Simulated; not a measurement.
## Run report: Ta35AlN18, geometry relaxation (part 3 of 3)

The same run, continued: Ta35AlN18 (defect cell, 54 atoms in the cell); DFT PBE, scalar-relativistic, plane waves, PAW, spin-polarised; cutoff 420 eV, 3×3×1 k-mesh, Gaussian smearing of 0.05 eV, collinear spins. The structure derives from a Materials Project entry.

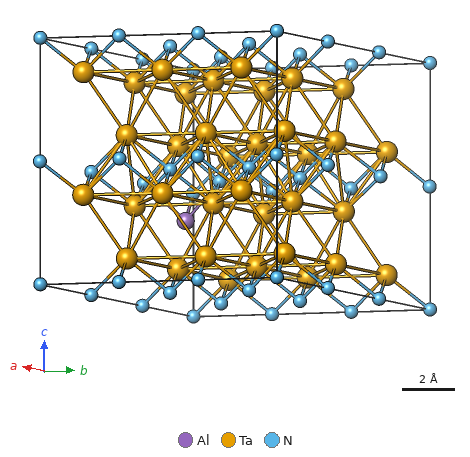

Fig. 1: The geometry at step 3 of the log (ball-and-stick view of the cell of the calculation, seen at an oblique angle).

**Output, continued**
```
--- Löwdin populations: 54 sites ---
  site symbol       q [e]    m [muB]
     0     Al      2.9274    -0.0000
     1     Ta     12.5570    -0.0000
     2     Ta     12.5184    -0.0000
     3     Ta     12.5482     0.0000
     4     Ta     12.5179    -0.0000
     5     Ta     12.5488    -0.0000
     6     Ta     12.5179    -0.0000
     7     Ta     12.5480    -0.0000
     8     Ta     12.5176    -0.0000
     9     Ta     12.5487     0.0000
    10     Ta     12.5510     0.0000
    11     Ta     12.5559    -0.0000
    12     Ta     12.5179    -0.0000
    13     Ta     12.5482    -0.0000
    14     Ta     12.5521     0.0000
    15     Ta     12.5642    -0.0000
    16     Ta     12.5176    -0.0000
    17     Ta     12.5488    -0.0000
    18     Ta     12.5348     0.0000
    19     Ta     12.5117    -0.0000
    20     Ta     12.5539    -0.0000
    21     Ta     12.5504     0.0000
    22     Ta     12.5355     0.0000
    23     Ta     12.5116    -0.0000
    24     Ta     12.5358     0.0000
    25     Ta     12.5113    -0.0000
    26     Ta     12.5496    -0.0000
    27     Ta     12.5703    -0.0000
    28     Ta     12.5497    -0.0000
    29     Ta     12.5694    -0.0000
    30     Ta     12.5545    -0.0000
    31     Ta     12.5501    -0.0000
    32     Ta     12.5544    -0.0000
    33     Ta     12.5502     0.0000
    34     Ta     12.5498    -0.0000
    35     Ta     12.5693    -0.0000
    36      N      5.6776     0.0000
    37      N      5.7206     0.0000
    38      N      5.6728     0.0000
    39      N      5.6791     0.0000
    40      N      5.6724     0.0000
    41      N      5.6794    -0.0000
    42      N      5.6778     0.0000
    43      N      5.7203     0.0000
    44      N      5.6786     0.0000
    45      N      5.7205     0.0000
    46      N      5.6853     0.0000
    47      N      5.6737     0.0000
    48      N      5.6852     0.0000
    49      N      5.6738     0.0000
    50      N      5.6723     0.0000
    51      N      5.6798    -0.0000
    52      N      5.6850     0.0000
    53      N      5.6739     0.0000
  spilling = 0.006851 (of n_electrons = 548.000000)
settings of this run that can trade accuracy for cost: output.eigenvalues: false. Do not mix this run's numbers with those of runs without the same settings; the input reference describes each key
```

**Trajectory as extended XYZ (Å, eV, eV/Å), 4 frames, from step=1 to step=4**
```
54
Lattice="9.3386 0.0000 0.0000 -4.6693 8.0875 0.0000 0.0000 0.0000 9.7397" Properties=species:S:1:pos:R:3:forces:R:3 step=1 energy=-355120.95972
Al    1.5565    0.9218    3.6414   -0.1075  -0.2777  -1.2721
Ta    1.5564    0.8986    8.4993   -0.0053  -0.1180   0.1410
Ta    0.0198    3.5556    3.7109   -0.0655   0.4615  -1.2723
Ta    0.0000    3.5944    8.4993   -0.0061   0.0027  -0.2201
Ta   -1.5410    6.2885    3.6178   -0.1154   0.0308   0.2915
Ta   -1.5564    6.2902    8.4993   -0.0150  -0.0574  -0.2118
Ta    4.6304    0.9023    3.6402    0.1488  -0.1835   0.0691
Ta    4.6693    0.8986    8.4993   -0.0722  -0.0431   0.0369
Ta    3.1035    3.5989    3.6858   -0.1941  -0.3833  -0.7143
Ta    3.1129    3.5944    8.4993   -0.0394  -0.0160  -0.0805
Ta    1.5564    6.2902    3.6294   -0.0208   0.0366  -0.0945
Ta    1.5564    6.2902    8.4993    0.0388  -0.0043  -0.1773
Ta    7.7517    0.9273    3.6718    0.7580  -0.8585  -0.5680
Ta    7.7822    0.8986    8.4993    0.0463  -0.0160  -0.1815
Ta    6.2257    3.5944    3.6294    0.0491  -0.2100  -0.0841
Ta    6.2257    3.5944    8.4993    0.0750   0.0280  -0.1708
Ta    4.7006    6.1956    3.6257   -0.4006   1.4470  -0.1464
Ta    4.6693    6.2902    8.4993    0.0669   0.1398  -0.0645
Ta    0.0040    1.8304    1.2411   -0.0435  -0.7463   0.6990
Ta    0.0324    1.8238    6.1244   -0.3518  -0.6830   0.3718
Ta   -1.5564    4.4930    1.2404    0.1519  -0.0715   0.1802
Ta   -1.5564    4.4930    6.1102   -0.0870  -0.0233   0.1978
Ta   -3.0286    7.1572    1.2951   -1.1401   0.5874  -0.3409
Ta   -3.1098    7.2029    6.1176   -0.0220  -0.0369   0.4230
Ta    3.1135    1.8434    1.2825    0.0091  -0.5461  -0.0604
Ta    3.1581    1.8376    6.1313   -0.7658  -0.6371   0.1901
Ta    1.5564    4.4930    1.2404   -0.0361   0.0681   0.6090
Ta    1.5564    4.4930    6.1102    0.0717   0.3396   0.1450
Ta    0.0000    7.1888    1.2404    0.1355   0.1212   0.3639
Ta    0.0000    7.1888    6.1102    0.3720  -0.1493   0.2061
Ta    6.2257    1.7972    1.2404   -0.0170  -0.0448   0.1973
Ta    6.2257    1.7972    6.1102    0.2356  -0.0710   0.1556
Ta    4.6693    4.4930    1.2404   -0.0232   0.0499   0.0051
Ta    4.6693    4.4930    6.1102    0.0686   0.1346   0.4019
Ta    3.1129    7.1888    1.2404    0.4060   0.2098   0.4215
Ta    3.1129    7.1888    6.1102   -0.2776  -0.2281   0.3934
N     0.0000    0.0000    0.0000    0.2630   0.0216   0.2373
N     0.0025   -0.0767    4.8995    0.3331   0.9767  -0.5691
N    -1.5564    2.6958    0.0000    0.0987  -0.1026  -0.0315
N    -1.5564    2.6958    4.8698   -0.2637   0.1335   0.4797
N    -3.1129    5.3916    0.0000    0.0180   0.1896   0.0721
N    -3.1129    5.3916    4.8698    0.3162  -0.2055   0.2011
N     3.1129    0.0000    0.0000    0.0296   0.2415   0.1277
N     3.0904   -0.0152    4.9054   -0.2247   0.5291  -0.5407
N     1.5564    2.6958    0.0000    0.1048   0.0032  -0.0732
N     1.5423    2.6284    4.8761    0.5745  -0.1293  -0.0043
N     0.0000    5.3916    0.0000   -0.0223  -0.0742  -0.0137
N     0.0000    5.3916    4.8698    0.0728   0.1073   0.0463
N     6.2257    0.0000    0.0000   -0.0209   0.0545  -0.0074
N     6.2257    0.0000    4.8698   -0.1629  -0.0852  -0.0224
N     4.6693    2.6958    0.0000   -0.1967  -0.1810   0.0312
N     4.6693    2.6958    4.8698    0.3119   0.0834   0.0421
N     3.1129    5.3916    0.0000    0.0573  -0.0424   0.0354
N     3.1129    5.3916    4.8698   -0.1160   0.2283   0.1506
54
Lattice="9.3386 0.0000 0.0000 -4.6693 8.0875 0.0000 0.0000 0.0000 9.7397" Properties=species:S:1:pos:R:3:forces:R:3 step=2 energy=-355120.98400
Al    1.5573    0.9356    3.4458    0.2281  -0.1273   0.4909
Ta    1.5543    0.8881    8.5416   -0.0019   0.0194  -0.2223
Ta    0.0023    3.5902    3.5733   -0.0149  -0.0672   1.2220
Ta    0.0106    3.5812    8.5166   -0.0626   0.0169   0.0060
Ta   -1.5766    6.2910    3.6194    0.0415   0.2426   0.3872
Ta   -1.5458    6.2706    8.4998   -0.1263   0.0603   0.0448
Ta    4.6647    0.9021    3.6401   -0.0433  -0.1829   0.2763
Ta    4.6600    0.8678    8.5299   -0.0543   0.3361  -0.2857
Ta    3.1082    3.5763    3.6236   -0.0004   0.2241   0.6023
Ta    3.0891    3.5839    8.5415    0.3582  -0.0873  -0.2678
Ta    1.5617    6.2918    3.6007    0.0645   0.0364   0.6379
Ta    1.5672    6.2864    8.5063   -0.1112  -0.1714  -0.1309
Ta    7.8372    0.8718    3.6001   -0.5714   0.5232   1.0678
Ta    7.7709    0.8956    8.4858    0.1091   0.0340   0.3204
Ta    6.2128    3.5781    3.6465    0.0305   0.2157  -0.0746
Ta    6.2416    3.5825    8.5385   -0.3234   0.0492  -0.3072
Ta    4.6875    6.3745    3.6252    0.0300  -1.1271   0.3812
Ta    4.6651    6.3014    8.5175    0.0924  -0.3251  -0.0489
Ta   -0.0016    1.7483    1.3390   -0.1619   0.9614  -1.6333
Ta    0.0331    1.8190    6.1426   -0.2361  -0.1136  -0.3948
Ta   -1.5431    4.4804    1.2649   -0.2188   0.1312  -0.3860
Ta   -1.5665    4.4837    6.0929    0.1723   0.2982   0.2426
Ta   -3.1683    7.2238    1.2731    1.0201  -0.9049  -0.3363
Ta   -3.0995    7.2373    6.1281    0.1107  -0.5115   0.0363
Ta    3.1136    1.7661    1.3018    0.2102   0.3280  -0.7252
Ta    3.0571    1.7883    6.1195    0.6453   0.1795   0.0270
Ta    1.5564    4.4924    1.3219    0.1261  -0.2160  -0.9454
Ta    1.5672    4.5041    6.0656   -0.1765   0.1804   0.2839
Ta    0.0142    7.1893    1.2906   -0.3450  -0.0646  -0.4385
Ta    0.0085    7.2047    6.0576    0.1921  -0.3049   0.5426
Ta    6.2283    1.7834    1.2785   -0.0580   0.1490  -0.3958
Ta    6.2647    1.7833    6.1064   -0.4904   0.0577   0.1481
Ta    4.6726    4.4881    1.2581    0.0281  -0.0515  -0.1487
Ta    4.6591    4.5107    6.1461    0.0465  -0.2414  -0.2052
Ta    3.1487    7.2076    1.3026   -0.6088  -0.4425  -0.7641
Ta    3.1615    7.2050    6.0937   -0.7371  -0.2809   0.2757
N    -0.0290    0.0148    0.0029    0.0939  -0.0096   0.0659
N     0.0685    0.0387    4.8755    0.0112   0.2730  -0.1631
N    -1.5283    2.6613    0.0390    0.0289   0.0548  -0.0343
N    -1.5311    2.6784    4.8384   -0.0924   0.0767   0.2169
N    -3.1105    5.4081    0.0252    0.0400   0.0728  -0.0192
N    -3.1407    5.4093    4.8732    0.1843  -0.1436   0.0984
N     3.1029   -0.0319    0.0311    0.0998   0.1314  -0.0270
N     3.0514    0.0219    4.8254    0.0935   0.2076   0.1518
N     1.5405    2.6765    0.0654    0.0761   0.1126  -0.1048
N     1.5185    2.6094    4.7886    0.4117   0.1760   0.3850
N     0.0153    5.3844    0.0275   -0.0343   0.0635   0.0729
N    -0.0055    5.3897    4.8332    0.0375  -0.0057   0.0566
N     6.2408   -0.0099    0.0296   -0.0370   0.0254  -0.0414
N     6.2699   -0.0015    4.8382   -0.2338   0.0403   0.1164
N     4.6564    2.6675    0.0291   -0.0041   0.0925   0.0472
N     4.6524    2.6880    4.9048    0.1234   0.1243  -0.1352
N     3.1092    5.3973    0.0424    0.0080  -0.0165  -0.0870
N     3.1320    5.4071    4.8377    0.0300  -0.0990   0.1181
54
Lattice="9.3386 0.0000 0.0000 -4.6693 8.0875 0.0000 0.0000 0.0000 9.7397" Properties=species:S:1:pos:R:3:forces:R:3 step=3 energy=-355121.57263
Al    1.5598    0.9015    3.4710    0.0002  -0.0117  -0.1162
Ta    1.5557    0.8925    8.5044    0.0231   0.0426   0.0554
Ta    0.0118    3.5780    3.6524    0.0032   0.0119  -0.0607
Ta    0.0035    3.5902    8.5035    0.0335  -0.0166  -0.0075
Ta   -1.5602    6.3047    3.6537   -0.0134  -0.0095  -0.0748
Ta   -1.5530    6.2893    8.5046   -0.0146   0.0282  -0.0261
Ta    4.6566    0.8936    3.6484   -0.0141   0.0193  -0.0365
Ta    4.6667    0.8952    8.5094    0.0199   0.0047  -0.0755
Ta    3.1032    3.5807    3.6483    0.0199  -0.0089  -0.0302
Ta    3.1144    3.5895    8.5012   -0.0184  -0.0035   0.0155
Ta    1.5600    6.2892    3.6363   -0.0112  -0.0058  -0.0472
Ta    1.5559    6.2838    8.4995    0.0345   0.0380   0.0249
Ta    7.8004    0.8967    3.6544    0.0094  -0.0150  -0.0827
Ta    7.7835    0.8956    8.5049    0.0222  -0.0130  -0.0304
Ta    6.2277    3.5939    3.6264   -0.0121  -0.0038   0.0705
Ta    6.2302    3.5959    8.5052   -0.0134  -0.0293   0.0103
Ta    4.6786    6.3069    3.6446    0.0221  -0.0323   0.0216
Ta    4.6703    6.2903    8.5079    0.0065   0.0175  -0.0443
Ta   -0.0026    1.7980    1.2596   -0.0024  -0.0069   0.0667
Ta    0.0130    1.7900    6.1229    0.0645  -0.0386   0.0051
Ta   -1.5469    4.4919    1.2519   -0.0153   0.0187  -0.0022
Ta   -1.5542    4.4929    6.1307    0.0275  -0.0129  -0.0122
Ta   -3.1098    7.1800    1.2607   -0.0057   0.0294   0.0491
Ta   -3.1103    7.1961    6.1231    0.0011   0.0974   0.0071
Ta    3.1237    1.8011    1.2604   -0.0301  -0.0371   0.0322
Ta    3.1031    1.7892    6.1227   -0.0511  -0.0490   0.0051
Ta    1.5617    4.4822    1.2709   -0.0255   0.0151   0.0418
Ta    1.5585    4.4975    6.1088   -0.0213   0.0367   0.0183
Ta   -0.0040    7.1938    1.2689    0.0140  -0.0253   0.0471
Ta    0.0066    7.1821    6.1136    0.0628  -0.0117   0.0087
Ta    6.2291    1.7972    1.2539    0.0048  -0.0567  -0.0200
Ta    6.2259    1.7884    6.1280    0.0063   0.0338   0.0031
Ta    4.6727    4.4903    1.2441   -0.0199   0.0398   0.0697
Ta    4.6616    4.4932    6.1280    0.0717  -0.0068   0.0168
Ta    3.1208    7.1907    1.2684   -0.0048   0.0081   0.0387
Ta    3.1109    7.1839    6.1153   -0.0602  -0.0169  -0.0017
N     0.0024    0.0016    0.0113    0.0003  -0.0320  -0.0243
N     0.0594    0.0285    4.8571   -0.0441  -0.0107   0.0288
N    -1.5460    2.6897    0.0096    0.0286  -0.0144  -0.0295
N    -1.5654    2.7008    4.8878    0.0244  -0.0195   0.0084
N    -3.1065    5.4009    0.0096   -0.0144   0.0126  -0.0281
N    -3.1108    5.3780    4.8878   -0.0358   0.0387  -0.0253
N     3.1108    0.0008    0.0111    0.0149  -0.0243  -0.0092
N     3.0597    0.0325    4.8541    0.0176  -0.0313   0.0536
N     1.5598    2.6898    0.0107   -0.0037   0.0269  -0.0438
N     1.5607    2.6192    4.8486   -0.0244   0.0768   0.0695
N     0.0079    5.3914    0.0133   -0.0348  -0.0175   0.0083
N     0.0014    5.3893    4.8741    0.0130   0.0106   0.0041
N     6.2267   -0.0047    0.0108    0.0135   0.0081   0.0375
N     6.2278   -0.0028    4.8745   -0.0034  -0.0109   0.0081
N     4.6681    2.6894    0.0078   -0.0604  -0.0169  -0.0241
N     4.6791    2.7002    4.8811   -0.0142  -0.0215   0.0483
N     3.1101    5.3908    0.0118    0.0225  -0.0136  -0.0030
N     3.1166    5.3921    4.8729   -0.0133   0.0089  -0.0191
54
Lattice="9.3386 0.0000 0.0000 -4.6693 8.0875 0.0000 0.0000 0.0000 9.7397" Properties=species:S:1:pos:R:3:forces:R:3 step=4 energy=-355121.58017
Al    1.5586    0.8983    3.4528    0.0004  -0.0029  -0.0164
Ta    1.5581    0.8955    8.5094    0.0052   0.0139   0.0066
Ta    0.0118    3.5779    3.6483    0.0059   0.0127   0.0247
Ta    0.0049    3.5912    8.5017    0.0053  -0.0031   0.0061
Ta   -1.5619    6.3045    3.6497    0.0111  -0.0057   0.0035
Ta   -1.5535    6.2909    8.5015   -0.0009   0.0010   0.0090
Ta    4.6537    0.8943    3.6471    0.0093   0.0084   0.0302
Ta    4.6687    0.8947    8.5046    0.0115   0.0011  -0.0232
Ta    3.1037    3.5785    3.6491    0.0088   0.0078   0.0149
Ta    3.1139    3.5908    8.5018   -0.0133   0.0018   0.0100
Ta    1.5590    6.2887    3.6347    0.0001   0.0013  -0.0220
Ta    1.5583    6.2867    8.5063    0.0037   0.0104  -0.0182
Ta    7.8015    0.8954    3.6491   -0.0039  -0.0041   0.0113
Ta    7.7865    0.8943    8.5021   -0.0062   0.0043  -0.0012
Ta    6.2272    3.5923    3.6331    0.0013   0.0019   0.0007
Ta    6.2290    3.5936    8.5068   -0.0019  -0.0140  -0.0139
Ta    4.6795    6.3053    3.6469   -0.0070  -0.0158   0.0284
Ta    4.6713    6.2911    8.5043   -0.0036   0.0002  -0.0151
Ta   -0.0049    1.7984    1.2589    0.0185  -0.0037   0.0218
Ta    0.0169    1.7885    6.1242    0.0074  -0.0166  -0.0007
Ta   -1.5514    4.4916    1.2505   -0.0075   0.0031   0.0008
Ta   -1.5515    4.4937    6.1279    0.0069  -0.0067   0.0020
Ta   -3.1111    7.1792    1.2591    0.0058   0.0220   0.0209
Ta   -3.1097    7.2029    6.1238   -0.0084   0.0158   0.0042
Ta    3.1224    1.7991    1.2590   -0.0253  -0.0086   0.0145
Ta    3.1010    1.7876    6.1249   -0.0054  -0.0106  -0.0055
Ta    1.5591    4.4826    1.2726   -0.0009   0.0047  -0.0083
Ta    1.5588    4.5018    6.1124   -0.0031   0.0270   0.0139
Ta   -0.0046    7.1913    1.2706    0.0051  -0.0098   0.0088
Ta    0.0111    7.1818    6.1144    0.0331  -0.0137   0.0097
Ta    6.2275    1.7939    1.2519    0.0095  -0.0044  -0.0121
Ta    6.2284    1.7900    6.1270   -0.0076   0.0146   0.0117
Ta    4.6709    4.4912    1.2493   -0.0039   0.0073   0.0091
Ta    4.6664    4.4935    6.1296    0.0165  -0.0007  -0.0135
Ta    3.1213    7.1900    1.2703   -0.0030   0.0045   0.0079
Ta    3.1075    7.1827    6.1148   -0.0361  -0.0224   0.0086
N     0.0013   -0.0008    0.0096    0.0115  -0.0091  -0.0016
N     0.0528    0.0269    4.8621   -0.0004   0.0020  -0.0375
N    -1.5442    2.6878    0.0064   -0.0029   0.0023  -0.0031
N    -1.5599    2.6972    4.8875    0.0014   0.0010  -0.0048
N    -3.1096    5.4015    0.0067    0.0000  -0.0031  -0.0029
N    -3.1114    5.3831    4.8876   -0.0057   0.0040  -0.0047
N     3.1146   -0.0019    0.0097   -0.0055  -0.0033  -0.0012
N     3.0653    0.0281    4.8618   -0.0031  -0.0050  -0.0364
N     1.5585    2.6940    0.0092    0.0044  -0.0037  -0.0028
N     1.5590    2.6326    4.8608   -0.0057   0.0175  -0.0406
N     0.0035    5.3898    0.0143   -0.0053  -0.0027  -0.0019
N     0.0018    5.3898    4.8718    0.0025   0.0008  -0.0012
N     6.2278   -0.0029    0.0137    0.0043   0.0012   0.0055
N     6.2281   -0.0011    4.8719   -0.0033  -0.0123  -0.0021
N     4.6634    2.6881    0.0064   -0.0120   0.0006   0.0000
N     4.6766    2.6977    4.8867   -0.0005  -0.0084   0.0053
N     3.1138    5.3896    0.0139    0.0034  -0.0053   0.0023
N     3.1170    5.3906    4.8717   -0.0103   0.0024  -0.0014
```

**Summary**

| quantity | value |
| --- | --- |
| outcome | converged |
| electrons treated | 548 |
| free energy | −355121.5802 eV |
| Fermi energy | 19.204 eV |
| net moment of the cell | 0.00 μB |
| integrated absolute moment | 0.00 μB |
| final volume | 735.59 Å³ |
| largest force (length of the vector) at the end | 0.045 eV/Å |
| wall time | 70 s (CPU time 8.4 min) |
| peak memory | 8.2 GiB |

**Remarks**

The program warns: some starting moments were not kept. Spin–orbit coupling is left out, which matters for Ta. The k-point mesh is coarse for a cell of this size, so the results may not be converged.

Hardware used: 8 threads of AMD EPYC 9R45 (Zen 5). The host was shared, and the program was a development build.
